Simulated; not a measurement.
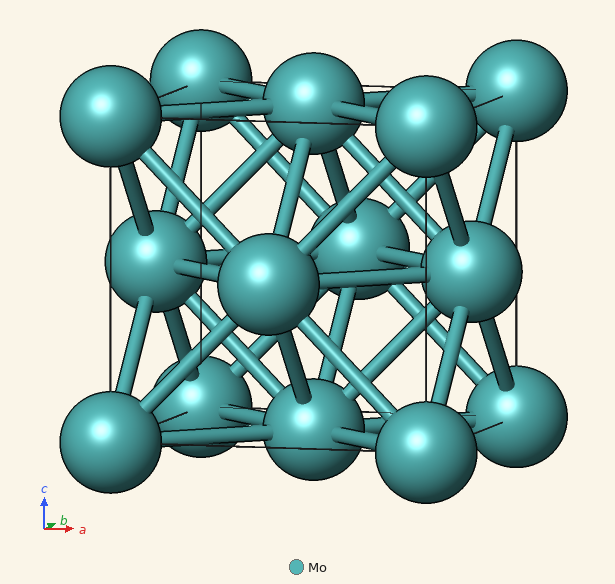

The image is a ball-and-stick drawing of a crystal, viewed slightly off an axis. The conventional unit cell is outlined; an atom on or near a face, edge or corner is repeated at each equivalent position.

Connected in the drawing: Mo–Mo up to 3.14 Å (cut-off distances).

How many atoms belong to the cell?

Answer. 4 (molybdenum), counting shared atoms by their share.

Lattice type?

Answer. Face-centred cubic.

Determine the space group.

Answer. Fm-3m (No. 225), with Mo on 4a.

Which textbook structure type do you recognise?

Answer. Face-centred cubic (Cu type).

Describe the bonded network.

Answer. The bonds build a three-dimensional framework.

Provenance: a structure based on an entry of the Crystallography Open Database. Earlier steps of the study may have refined or changed the cell and positions. It went into a calculation with the program.

Time and hardware: the PBEsol single point behind this needed 6.5 s (wall time) on one thread (processor not recorded). The program was a development build.
